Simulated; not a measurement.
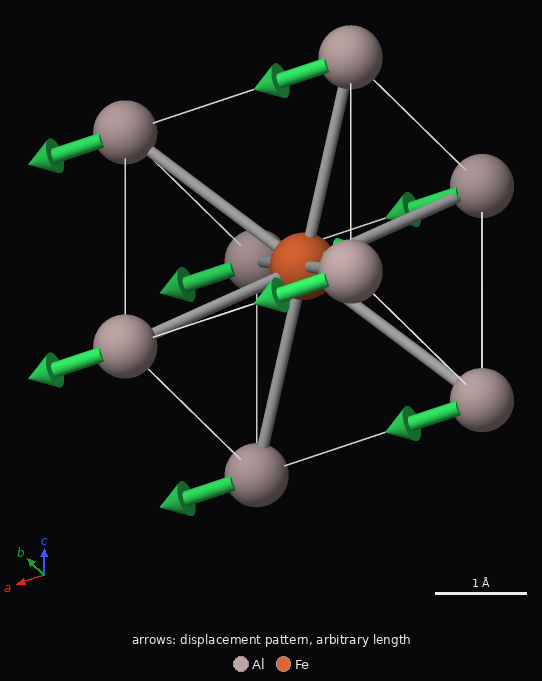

The lowest optical mode of solid AlFe, space group Pm-3m (No. 221), at the zone centre. Displacements are drawn as green arrows; their common scale and sign are arbitrary. Style: ball-and-stick. Shown: the cell of the calculation, from a free direction.

Method: DFT PBE, scalar-relativistic, plane waves, PAW. (plane-wave cutoff 420 eV; k-point mesh 20 × 20 × 20; occupations gaussian; smearing width 0.2 eV; collinear spin)

The frequencies depend somewhat on the k-mesh and the smearing.

Question: Is this crystal at a minimum with respect to the drawn distortion?

Answer: Yes: this softest mode has a real frequency, and so have all others here. That speaks for this wave vector alone: the rest of the zone isn't judged here. This is the T₁u mode (triply degenerate; one member of the set is drawn) at 42.7 meV, the only optical level, infrared-active by symmetry. The Al sublattice moves against the Fe sublattice, along a; the kinetic energy is shared as Al 67 %, Fe 33 %. In this calculation the crystal has no gap, so free carriers would screen its infrared response.

Cost: the PBE phonon run behind this took 2 min of wall time on one thread of Arm Neoverse V1, with a peak memory of 1.4 GiB. Command: `dft run input.yaml --threads 1 --pin off --max-ram 2560MiB --backend cpu --events-out ev --progress --plain --runs-dir out`. The host was shared with other jobs. The program was a development build.
